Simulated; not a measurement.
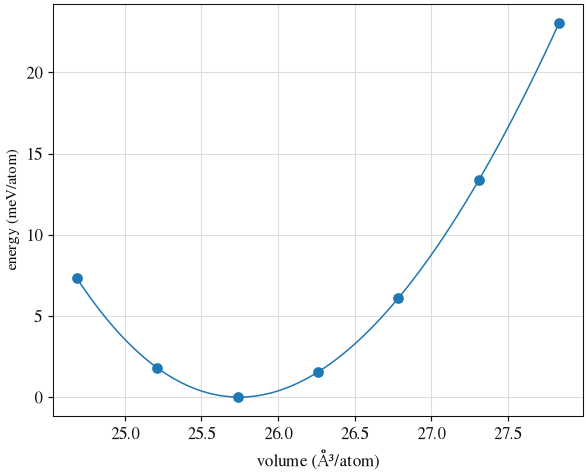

The plot gives the computed energy against volume for MgTe, space group Fm-3m (No. 225).

The given structure:
```
Te Mg
1.0
     0.00000    2.97240    2.97240
     2.97240    0.00000    2.97240
     2.97240    2.97240    0.00000
Te Mg
1 1
Cartesian
  2.9724 2.9724 2.9724
  0.0000 0.0000 0.0000
```

Computed with an electronic-structure code: plane-wave DFT, no spin polarisation; energies at scaled volumes of the given cell, shape and fractions fixed, counted from the fit's minimum, third-order Birch-Murnaghan fit. Level: PBEsol.

k mesh 8×8×8; occupations Fermi–Dirac; smearing width 0.05 eV; potentials built-in PAW; wave cutoff 420 eV; density cutoff 1680 eV.

From this curve and the settings, what does the calculation give for the pressure at the same points?

The pressure falls from 2.30 GPa at volume 24.69 Å³/atom to −3.30 GPa at 27.84 Å³/atom, and changes sign near 25.75 Å³/atom.

```csv
volume (Å³/atom),pressure (GPa)
24.69,2.30
25.21,1.10
25.74,0.02
26.26,-0.95
26.79,-1.82
27.31,-2.60
27.84,-3.30
```

The PBEsol equation of state behind this (2 atoms in its input) needed 11 s (wall time) on 2 threads of Intel Xeon Platinum 8375C (Ice Lake). The host was shared, and the program was a development build.
